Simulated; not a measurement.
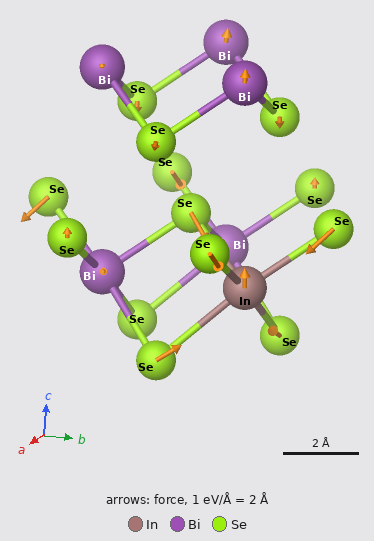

Starting geometry of a defect cell of composition InBi7Se12 with the computed forces as orange arrows. A ball-and-stick model of the atoms within 5.0 Å of the atom that moves most (axes of the conventional cell (2 times the calculation's cell)), seen slightly off an axis. Lengths and directions refer to the drawn axes.

Theory: DFT, PBE, plane-wave PAW, default files, scalar-relativistic.

Input file:
```yaml
crystal:
  lattice:
    - [2.0715, 1.1959810826, 9.5453333333]
    - [-4.143, 2.3919621652, 19.0906666666]
    - [0.0, -4.7839243306, 19.0906666666]
  atoms:
    - { symbol: In, position: [0.4008, 0.2004, 0.2004] }
    - { symbol: Bi, position: [0.4008, 0.2004, 0.7004] }
    - { symbol: Bi, position: [0.4008, 0.7004, 0.2004] }
    - { symbol: Bi, position: [0.4008, 0.7004, 0.7004] }
    - { symbol: Bi, position: [0.5992, 0.2996, 0.2996] }
    - { symbol: Bi, position: [0.5992, 0.2996, 0.7996] }
    - { symbol: Bi, position: [0.5992, 0.7996, 0.2996] }
    - { symbol: Bi, position: [0.5992, 0.7996, 0.7996] }
    - { symbol: Se, position: [0.0, 0.0, 0.0] }
    - { symbol: Se, position: [0.0, 0.0, 0.5] }
    - { symbol: Se, position: [0.0, 0.5, 0.0] }
    - { symbol: Se, position: [0.0, 0.5, 0.5] }
    - { symbol: Se, position: [0.2117, 0.10585, 0.10585] }
    - { symbol: Se, position: [0.2117, 0.10585, 0.60585] }
    - { symbol: Se, position: [0.2117, 0.60585, 0.10585] }
    - { symbol: Se, position: [0.2117, 0.60585, 0.60585] }
    - { symbol: Se, position: [0.7883, 0.39415, 0.39415] }
    - { symbol: Se, position: [0.7883, 0.39415, 0.89415] }
    - { symbol: Se, position: [0.7883, 0.89415, 0.39415] }
    - { symbol: Se, position: [0.7883, 0.89415, 0.89415] }
kpoints:
  mp_grid: { grid: [5, 3, 3] }
scf:
  occupations: { method: fermi_dirac, width: 0.01 }
hamiltonian:
  xc: pbe
  pseudopotentials: { kind: paw }
output:
  forces: true
  stress: true
  populations: true
  efg:
    quadrupole_moments_barn: { In: 0.772, Bi: -0.516 }
    contact_densities: true
  write_density: true
  write_potential: true
  elf: true
  volumetric_format: npy
relax:
  f_tol: 0.03
  max_steps: 40
```

Run as
```bash
dft run input.yaml --threads 4 --pin off --max-ram 8192MiB --backend cpu --events-out ev --progress --plain --runs-dir out
```

Is this structure relaxed? If not, where do the atoms go?

It isn't relaxed: the largest force vector, on Se atoms, is 0.51 eV/Å. The atoms end up moving mostly along the starting forces (cosine between the two patterns 0.86). The energy falls by 0.179 eV per cell of the calculation in 5 accepted moves (6 points after the start). The largest force component goes from 0.38 to 0.0085 eV/Å. 1 step only repeated the SCF at the same geometry. The largest moves, 0.12 Å, are those of Se10, Se11, Se18 and Se19. Se18 goes roughly along [0 1 −1]. Largest moves by element: Se 0.12 Å, In 0.04 Å, Bi 0.04 Å. The cell stays as it was. Among the contacts that change: In1–Se11 3.075 → 2.928 Å, In1–Se9 3.075 → 2.936 Å, Bi8–Se11 3.075 → 3.178 Å, In1–Se18 2.851 → 2.754 Å. Bond angles that change, for instance: In1–Se18–Bi2 93.2° → 95.5°.

Limits of the set-up: the periodic images lie only 8.3 Å apart, so the values are limited by the cell's size.

Run time: the run behind this (20 atoms in its input) took 2 min of wall time on 4 threads of AMD EPYC 9R45 (Zen 5). The host was shared with other jobs. The program was a development build.
